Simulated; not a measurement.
## AgSi32 (charge +1): nudged elastic band (part 3 of 3)

The same run, continued: AgSi32 (defect cell, 33 atoms in the cell, total charge +1); DFT PBE, scalar-relativistic, plane waves, PAW, no spin polarisation; cutoff 420 eV, 2×2×2 k-mesh, Gaussian smearing of 0.02 eV. The structure derives from a Materials Project entry. It belongs to a series of runs on one base structure; here: climbing-image band for the jump of Ag by 3.18 A.

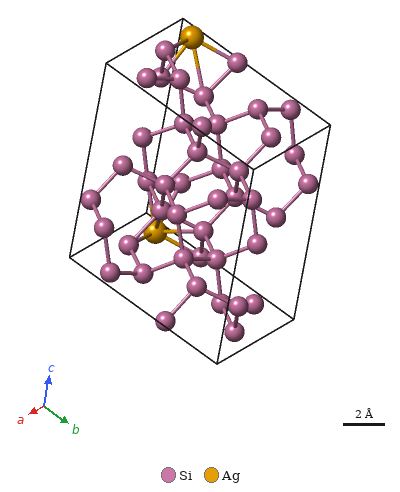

**Figure 1.** The starting structure (ball-and-stick view of the cell of the calculation, seen slightly off an axis).

The last band as extended XYZ (Å, eV, eV/Å):
```
33
Lattice="-5.7769 3.3353 6.3650 5.7769 -3.3353 6.3650 3.8513 6.6706 -6.3650" Properties=species:S:1:pos:R:3:forces:R:3 image=0 energy=-27941.01595
Si    0.0024    2.2956    0.3649    0.0011   0.0056  -0.0016
Si    0.0183    2.2176    6.7709    0.0010  -0.0042   0.0073
Si    3.8379    2.2234    0.4079   -0.0019   0.0016  -0.0001
Si    3.8436    2.2359    6.7726   -0.0021  -0.0074  -0.0031
Si    1.9386    5.5463    0.4060    0.0059  -0.0002   0.0083
Si    1.8624    5.5200    6.7284    0.0078  -0.0021   0.0080
Si   -3.7833    2.1838    6.7248   -0.0010  -0.0027   0.0032
Si    5.7754    5.5597    0.4050    0.0018   0.0013   0.0113
Si    1.9376    1.1161    3.6094    0.0087   0.0008   0.0110
Si    1.9380    1.1074    9.9315   -0.0047  -0.0001   0.0050
Si    5.7235    1.0851    3.5947   -0.0086  -0.0108   0.0000
Si   -0.0044    4.5055    3.5929    0.0044   0.0128   0.0019
Si    3.8603    4.4384    3.5648    0.0004   0.0038   0.0068
Si    3.8530    4.4329   -2.7524    0.0002   0.0062  -0.0058
Si    1.9860    7.7478    3.5919    0.0043  -0.0026   0.0068
Si   -1.9378    1.1192    3.5891   -0.0093  -0.0019   0.0096
Si    0.0021    2.2962    2.8197   -0.0003   0.0016  -0.0061
Si    0.0184    2.2171    9.1426    0.0019   0.0006  -0.0066
Si    3.8374    2.2227    2.7753   -0.0014   0.0022   0.0018
Si   -1.9328    5.5716    2.7751   -0.0034  -0.0088   0.0053
Si    1.9393    5.5466    2.7776    0.0023  -0.0031  -0.0076
Si    1.8623    5.5200   -3.5436    0.0072  -0.0006  -0.0144
Si    1.9936   -1.1519    2.8248   -0.0046  -0.0006  -0.0125
Si    5.7755    5.5595    2.7782    0.0035  -0.0002  -0.0095
Si    1.9372    1.1074    5.9811   -0.0028   0.0012  -0.0027
Si    1.9390    1.1167   -0.4269   -0.0017  -0.0051  -0.0028
Si   -0.0048    4.5049   -0.4089    0.0037   0.0096  -0.0032
Si   -0.0533    4.4208    5.9543   -0.0067  -0.0088  -0.0008
Si    3.8531    4.4326    5.9359    0.0003   0.0127   0.0080
Si    3.8600    4.4390   -0.3815    0.0012   0.0013  -0.0050
Si    7.6901    4.4546   -0.4053   -0.0041  -0.0052  -0.0076
Si   -1.8650    1.0769    5.9569   -0.0024   0.0015  -0.0048
Ag    0.0077   -0.0077    1.5921   -0.0008   0.0016   0.0001
33
Lattice="-5.7769 3.3353 6.3650 5.7769 -3.3353 6.3650 3.8513 6.6706 -6.3650" Properties=species:S:1:pos:R:3:forces:R:3 image=1 energy=-27940.84098
Si    0.0083    2.2598    0.4058   -0.0032   0.0115   0.0140
Si    0.0035    2.2187    6.7458    0.0033   0.0044   0.0190
Si    3.8409    2.2256    0.3841   -0.0027   0.0036   0.0173
Si    3.8441    2.2311    6.7491   -0.0045   0.0006   0.0173
Si    1.9313    5.5578    0.3808   -0.0022  -0.0050   0.0190
Si    1.8980    5.5331    6.7708   -0.0117  -0.0032   0.0141
Si   -3.8163    2.2031    6.7617    0.0114  -0.0067   0.0075
Si    5.7754    5.5594    0.3738    0.0045  -0.0026   0.0270
Si    1.9748    1.1371    3.6001   -0.0573  -0.0306   0.0085
Si    1.9337    1.1077    9.9437    0.0075  -0.0004   0.0033
Si    5.6840    1.0552    3.6109    0.0044   0.0037   0.0074
Si    0.0023    4.5552    3.6109   -0.0010  -0.0058   0.0073
Si    3.8586    4.4417    3.5787    0.0041  -0.0062   0.0033
Si    3.8537    4.3913   -2.7649   -0.0022   0.0650   0.0085
Si    2.0348    7.7190    3.6230   -0.0092   0.0054   0.0009
Si   -1.9879    1.1474    3.5869    0.0549  -0.0318   0.0077
Si   -0.0043    2.3668    2.8328   -0.0041  -0.0433   0.0482
Si    0.0254    2.2105    9.1220    0.0029  -0.0033   0.0138
Si    3.8546    2.2441    2.7501   -0.0315  -0.0166   0.0252
Si   -1.9420    5.5452    2.7501   -0.0013   0.0357   0.0253
Si    1.9493    5.5429    2.7569    0.0044  -0.0010   0.0139
Si    1.7990    5.4905   -3.5321    0.0352   0.0243   0.0483
Si    2.0640   -1.1919    2.8313   -0.0392   0.0221   0.0412
Si    5.7434    5.5779    2.7469    0.0272  -0.0157   0.0334
Si    1.9291    1.1110    5.9622   -0.0028  -0.0073   0.0208
Si    1.9258    1.1076   -0.4071    0.0049   0.0023  -0.0010
Si   -0.0072    4.4677   -0.3974   -0.0048   0.0112   0.0077
Si   -0.0217    4.4425    5.9676   -0.0122  -0.0014   0.0077
Si    3.8547    4.4487    5.9580    0.0005  -0.0054  -0.0011
Si    3.8534    4.4440   -0.4028    0.0048   0.0060   0.0207
Si    7.7139    4.4402   -0.3730   -0.0070   0.0041  -0.0056
Si   -1.9048    1.0994    5.9483    0.0149  -0.0086   0.0207
Ag    0.0091   -0.0060    2.0994    0.0121  -0.0052  -0.5011
33
Lattice="-5.7769 3.3353 6.3650 5.7769 -3.3353 6.3650 3.8513 6.6706 -6.3650" Properties=species:S:1:pos:R:3:forces:R:3 image=2 energy=-27940.57738
Si    0.0084    2.2521    0.4076   -0.0008   0.0078   0.0069
Si   -0.0014    2.2170    6.7424   -0.0021   0.0040   0.0086
Si    3.8446    2.2225    0.3812   -0.0013   0.0037   0.0066
Si    3.8487    2.2296    6.7462   -0.0039  -0.0007   0.0066
Si    1.9304    5.5631    0.3774   -0.0045  -0.0001   0.0085
Si    1.9049    5.5370    6.7726   -0.0073  -0.0033   0.0068
Si   -3.8262    2.2089    6.7715    0.0099  -0.0057   0.0005
Si    5.7700    5.5627    0.3598    0.0036  -0.0021   0.0162
Si    2.0297    1.1671    3.6062   -0.0384  -0.0238   0.0108
Si    1.9242    1.1104    9.9575    0.0036  -0.0022   0.0063
Si    5.6802    1.0497    3.6236   -0.0134  -0.0077   0.0129
Si    0.0053    4.5616    3.6236    0.0000   0.0154   0.0128
Si    3.8516    4.4488    3.5925    0.0037  -0.0021   0.0064
Si    3.8552    4.3290   -2.7588    0.0014   0.0450   0.0108
Si    2.0449    7.7134    3.6438    0.0141  -0.0081   0.0130
Si   -2.0410    1.1783    3.5894    0.0364  -0.0212   0.0049
Si   -0.0056    2.4096    2.7916   -0.0108   0.0089   0.0235
Si    0.0208    2.2118    9.1234    0.0069  -0.0064   0.0060
Si    3.8846    2.2638    2.7405   -0.0301  -0.0075   0.0132
Si   -1.9440    5.5096    2.7405   -0.0085   0.0299   0.0132
Si    1.9461    5.5466    2.7584    0.0091  -0.0029   0.0061
Si    1.7614    5.4705   -3.5735   -0.0134   0.0043   0.0238
Si    2.1025   -1.2140    2.7989    0.0114  -0.0068   0.0203
Si    5.7105    5.5970    2.7310    0.0176  -0.0101   0.0226
Si    1.9327    1.1188    5.9594   -0.0036  -0.0059   0.0158
Si    1.9215    1.1049   -0.3898    0.0031  -0.0021   0.0051
Si   -0.0038    4.4590   -0.3906   -0.0046   0.0075   0.0068
Si   -0.0123    4.4441    5.9745   -0.0089   0.0003   0.0068
Si    3.8550    4.4539    5.9753    0.0033  -0.0017   0.0049
Si    3.8486    4.4372   -0.4056    0.0032   0.0061   0.0156
Si    7.7172    4.4385   -0.3538   -0.0028   0.0017   0.0045
Si   -1.9210    1.1089    5.9444    0.0104  -0.0060   0.0128
Ag    0.0066   -0.0042    2.6375    0.0168  -0.0085  -0.3395
33
Lattice="-5.7769 3.3353 6.3650 5.7769 -3.3353 6.3650 3.8513 6.6706 -6.3650" Properties=species:S:1:pos:R:3:forces:R:3 image=3 energy=-27940.46450
Si    0.0065    2.2460    0.4037   -0.0009   0.0029  -0.0093
Si   -0.0034    2.2155    6.7450   -0.0041   0.0022  -0.0015
Si    3.8495    2.2159    0.3853    0.0013  -0.0031  -0.0010
Si    3.8570    2.2289    6.7503    0.0033   0.0005  -0.0010
Si    1.9310    5.5658    0.3800   -0.0040   0.0025  -0.0016
Si    1.9095    5.5420    6.7687   -0.0030  -0.0007  -0.0095
Si   -3.8391    2.2165    6.7804    0.0010  -0.0006  -0.0079
Si    5.7647    5.5659    0.3499    0.0028  -0.0017   0.0012
Si    2.0818    1.1947    3.6051    0.0062  -0.0108   0.0060
Si    1.9136    1.1168    9.9660   -0.0038   0.0003   0.0012
Si    5.7057    1.0563    3.6282    0.0051  -0.0040   0.0032
Si    0.0124    4.5366    3.6283    0.0060  -0.0025   0.0032
Si    3.8409    4.4550    3.6010   -0.0021   0.0031   0.0013
Si    3.8575    4.2704   -2.7599    0.0126   0.0001   0.0062
Si    2.0269    7.7239    3.6467    0.0050  -0.0029  -0.0008
Si   -2.0925    1.2081    3.5871   -0.0049   0.0029  -0.0021
Si   -0.0062    2.4003    2.7599   -0.0126  -0.0001  -0.0062
Si    0.0104    2.2156    9.1291    0.0021  -0.0031  -0.0013
Si    3.9225    2.2790    2.7368   -0.0051   0.0040  -0.0032
Si   -1.9380    5.4694    2.7368   -0.0060   0.0025  -0.0032
Si    1.9377    5.5538    2.7641    0.0038  -0.0003  -0.0012
Si    1.7695    5.4759   -3.6051   -0.0062   0.0108  -0.0060
Si    2.0925   -1.2081    2.7779    0.0049  -0.0029   0.0021
Si    5.6756    5.6173    2.7183   -0.0050   0.0029   0.0008
Si    1.9418    1.1286    5.9614    0.0030   0.0007   0.0095
Si    1.9203    1.1048   -0.3800    0.0040  -0.0025   0.0016
Si    0.0018    4.4547   -0.3853   -0.0013   0.0031   0.0010
Si   -0.0057    4.4418    5.9797   -0.0033  -0.0005   0.0010
Si    3.8546    4.4552    5.9850    0.0041  -0.0022   0.0015
Si    3.8448    4.4246   -0.4037    0.0009  -0.0029   0.0093
Si    7.7148    4.4400   -0.3499   -0.0028   0.0017  -0.0012
Si   -1.9379    1.1188    5.9497   -0.0010   0.0006   0.0079
Ag    0.0000    0.0000    3.1825    0.0000   0.0000   0.0000
33
Lattice="-5.7769 3.3353 6.3650 5.7769 -3.3353 6.3650 3.8513 6.6706 -6.3650" Properties=species:S:1:pos:R:3:forces:R:3 image=4 energy=-27940.57738
Si    0.0026    2.2334    0.4056   -0.0032  -0.0061  -0.0156
Si   -0.0037    2.2167    6.7548   -0.0033   0.0017  -0.0049
Si    3.8550    2.2116    0.3906    0.0046  -0.0075  -0.0068
Si    3.8636    2.2265    6.7556    0.0089  -0.0003  -0.0068
Si    1.9298    5.5657    0.3898   -0.0031   0.0021  -0.0051
Si    1.9185    5.5518    6.7706    0.0036   0.0059  -0.0158
Si   -3.8560    2.2264    6.7857   -0.0104   0.0060  -0.0128
Si    5.7623    5.5674    0.3538    0.0028  -0.0017  -0.0045
Si    2.0899    1.2001    3.5735    0.0134  -0.0043  -0.0238
Si    1.9052    1.1241    9.9717   -0.0091   0.0029  -0.0061
Si    5.7436    1.0715    3.6245    0.0301   0.0075  -0.0132
Si    0.0183    4.4963    3.6245    0.0085  -0.0299  -0.0132
Si    3.8305    4.4589    3.6067   -0.0069   0.0064  -0.0060
Si    3.8569    4.2610   -2.7916    0.0108  -0.0089  -0.0235
Si    1.9920    7.7442    3.6340   -0.0176   0.0101  -0.0226
Si   -2.1025    1.2140    3.5661   -0.0114   0.0068  -0.0203
Si   -0.0040    2.3416    2.7588   -0.0014  -0.0450  -0.0108
Si   -0.0003    2.2218    9.1376   -0.0037   0.0021  -0.0064
Si    3.9480    2.2856    2.7414    0.0134   0.0077  -0.0129
Si   -1.9309    5.4443    2.7414    0.0000  -0.0154  -0.0128
Si    1.9271    5.5602    2.7725   -0.0036   0.0022  -0.0063
Si    1.8216    5.5035   -3.6062    0.0384   0.0238  -0.0108
Si    2.0410   -1.1783    2.7756   -0.0364   0.0212  -0.0049
Si    5.6577    5.6278    2.7212   -0.0141   0.0081  -0.0130
Si    1.9463    1.1336    5.9574    0.0073   0.0033  -0.0068
Si    1.9208    1.1076   -0.3774    0.0045   0.0001  -0.0085
Si    0.0067    4.4481   -0.3812    0.0013  -0.0037  -0.0066
Si    0.0025    4.4410    5.9839    0.0039   0.0007  -0.0066
Si    3.8527    4.4536    5.9877    0.0021  -0.0040  -0.0086
Si    3.8429    4.4185   -0.4076    0.0008  -0.0078  -0.0069
Si    7.7094    4.4433   -0.3598   -0.0036   0.0021  -0.0162
Si   -1.9508    1.1264    5.9585   -0.0099   0.0057  -0.0005
Ag   -0.0066    0.0042    3.7275   -0.0168   0.0085   0.3395
33
Lattice="-5.7769 3.3353 6.3650 5.7769 -3.3353 6.3650 3.8513 6.6706 -6.3650" Properties=species:S:1:pos:R:3:forces:R:3 image=5 energy=-27940.84098
Si   -0.0021    2.2266    0.4028   -0.0048  -0.0060  -0.0207
Si   -0.0035    2.2219    6.7721   -0.0005   0.0054   0.0011
Si    3.8584    2.2029    0.3974    0.0048  -0.0112  -0.0077
Si    3.8730    2.2281    6.7625    0.0122   0.0014  -0.0077
Si    1.9255    5.5631    0.4071   -0.0049  -0.0023   0.0010
Si    1.9221    5.5596    6.7678    0.0028   0.0073  -0.0208
Si   -3.8721    2.2359    6.7818   -0.0149   0.0086  -0.0207
Si    5.7656    5.5657    0.3730    0.0070  -0.0041   0.0056
Si    2.0523    1.1801    3.5321   -0.0352  -0.0243  -0.0483
Si    1.9020    1.1278    9.9731   -0.0044   0.0010  -0.0139
Si    5.7736    1.0912    3.6149    0.0315   0.0166  -0.0252
Si    0.0164    4.4607    3.6149    0.0013  -0.0357  -0.0253
Si    3.8259    4.4601    3.6081   -0.0029   0.0033  -0.0138
Si    3.8556    4.3038   -2.8328    0.0041   0.0433  -0.0482
Si    1.9592    7.7633    3.6181   -0.0272   0.0157  -0.0334
Si   -2.0640    1.1919    3.5338    0.0392  -0.0221  -0.0412
Si   -0.0024    2.2793    2.7649    0.0022  -0.0650  -0.0085
Si   -0.0073    2.2289    9.1514   -0.0041   0.0062  -0.0033
Si    3.9442    2.2801    2.7541   -0.0044  -0.0037  -0.0074
Si   -1.9279    5.4507    2.7542    0.0010   0.0058  -0.0073
Si    1.9176    5.5629    2.7864   -0.0075   0.0004  -0.0033
Si    1.8765    5.5335   -3.6001    0.0573   0.0306  -0.0085
Si    1.9879   -1.1474    2.7781   -0.0549   0.0318  -0.0077
Si    5.6677    5.6222    2.7421    0.0092  -0.0054  -0.0009
Si    1.9533    1.1375    5.9592    0.0117   0.0032  -0.0141
Si    1.9200    1.1128   -0.3808    0.0022   0.0050  -0.0190
Si    0.0104    4.4450   -0.3841    0.0027  -0.0036  -0.0173
Si    0.0072    4.4395    5.9809    0.0045  -0.0006  -0.0173
Si    3.8478    4.4519    5.9842   -0.0033  -0.0044  -0.0190
Si    3.8430    4.4108   -0.4058    0.0032  -0.0115  -0.0140
Si    7.7041    4.4465   -0.3738   -0.0045   0.0026  -0.0270
Si   -1.9607    1.1322    5.9683   -0.0114   0.0067  -0.0075
Ag   -0.0091    0.0060    4.2656   -0.0121   0.0052   0.5011
33
Lattice="-5.7769 3.3353 6.3650 5.7769 -3.3353 6.3650 3.8513 6.6706 -6.3650" Properties=species:S:1:pos:R:3:forces:R:3 image=6 energy=-27941.01595
Si   -0.0087    2.2316    0.3815   -0.0012  -0.0013   0.0050
Si   -0.0019    2.2380    6.7942   -0.0003  -0.0127  -0.0080
Si    3.8561    2.1657    0.4089   -0.0037  -0.0096   0.0032
Si    3.9045    2.2499    6.7758    0.0067   0.0088   0.0008
Si    1.9123    5.5539    0.4269    0.0017   0.0051   0.0028
Si    1.9140    5.5632    6.7489    0.0028  -0.0012   0.0027
Si   -3.9119    2.2584    6.7731    0.0024  -0.0015   0.0048
Si    5.7894    5.5513    0.4053    0.0041   0.0052   0.0076
Si    1.9890    1.1506    3.5436   -0.0072   0.0006   0.0144
Si    1.9120    1.1240    9.9524   -0.0023   0.0031   0.0076
Si    5.7908    1.1126    3.5897    0.0014  -0.0022  -0.0018
Si    0.0071    4.4343    3.5899    0.0034   0.0088  -0.0053
Si    3.8329    4.4535    3.5874   -0.0019  -0.0006   0.0066
Si    3.8492    4.3744   -2.8197    0.0003  -0.0016   0.0061
Si    1.9271    7.7818    3.5868   -0.0035   0.0002   0.0095
Si   -1.9936    1.1519    3.5402    0.0046   0.0006   0.0125
Si   -0.0017    2.2377    2.7524   -0.0002  -0.0062   0.0058
Si   -0.0090    2.2322    9.1652   -0.0004  -0.0038  -0.0068
Si    3.9047    2.2502    2.7703    0.0086   0.0108   0.0000
Si   -1.9213    5.5004    2.7721   -0.0044  -0.0128  -0.0019
Si    1.9133    5.5632    2.7985    0.0047   0.0001  -0.0050
Si    1.9136    5.5545   -3.6094   -0.0087  -0.0008  -0.0110
Si    1.9378   -1.1192    2.7759    0.0093   0.0019  -0.0096
Si    5.7166    5.5934    2.7731   -0.0043   0.0026  -0.0068
Si    1.9889    1.1506    6.0017   -0.0078   0.0021  -0.0080
Si    1.9126    1.1243   -0.4060   -0.0059   0.0002  -0.0083
Si    0.0134    4.4472   -0.4079    0.0019  -0.0016   0.0001
Si    0.0077    4.4347    5.9574    0.0021   0.0074   0.0031
Si    3.8330    4.4531    5.9592   -0.0010   0.0042  -0.0073
Si    3.8489    4.3750   -0.3649   -0.0011  -0.0056   0.0016
Si    7.7041    4.4463   -0.4050   -0.0018  -0.0013  -0.0113
Si   -1.9937    1.1515    6.0053    0.0010   0.0027  -0.0032
Ag   -0.0077    0.0077    4.7729    0.0008  -0.0016  -0.0001
```

Results in brief:

| quantity | value |
| --- | --- |
| outcome | converged |
| highest image above the start | 0.551 eV |
| highest image above the end | 0.551 eV |
| electrons treated | 146 |
| wall time | 2.4 min (CPU time 6.7 min) |
| peak memory | 3.1 GiB |

Remarks:

The order of the saddle point was not checked.

Hardware used: 4 threads of Intel Xeon Platinum 8581C (Emerald Rapids). The host was shared with other jobs. The program was a development build.
